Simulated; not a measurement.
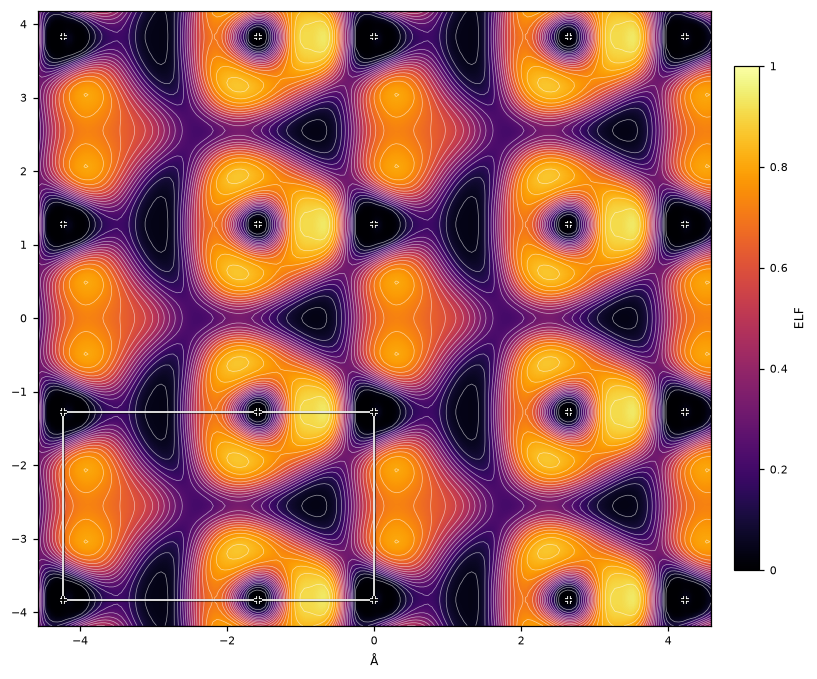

The electron localisation function on a plane through atoms (crosses mark nuclei in the plane).

Computed with an electronic-structure code, DFT r2SCAN, scalar-relativistic, plane waves, PAW.

Candidates:
A. BN, a = 2.55 Å, b = 2.55 Å, c = 4.23 Å, α = 90.00°, β = 90.00°, γ = 120.00°. Space group P6₃mc; a cell that goes back to a database of computed crystals (as listed there, or changed since), not necessarily the ambient phase; computed pressure about −5 GPa in this cell.
B. B4As4CO (slab), a = 3.38 Å, b = 3.38 Å, c = 28.52 Å, α = 90.00°, β = 90.00°, γ = 90.00°. 

Which system is this?

Answer. Candidate A: BN on the (11̄0) plane of the conventional cell, which holds B and N. B–N (1.58 Å): the ELF peaks at about 0.95 between the atoms; a polar covalent bond.

Of two timed runs behind this, the shorter took 10 s of wall time and the longer 2.9 min, on 2 threads of AMD EPYC 9R45 (Zen 5) or Intel Xeon at 2.5 GHz (Skylake/Cascade Lake). Shared hosts; development build.
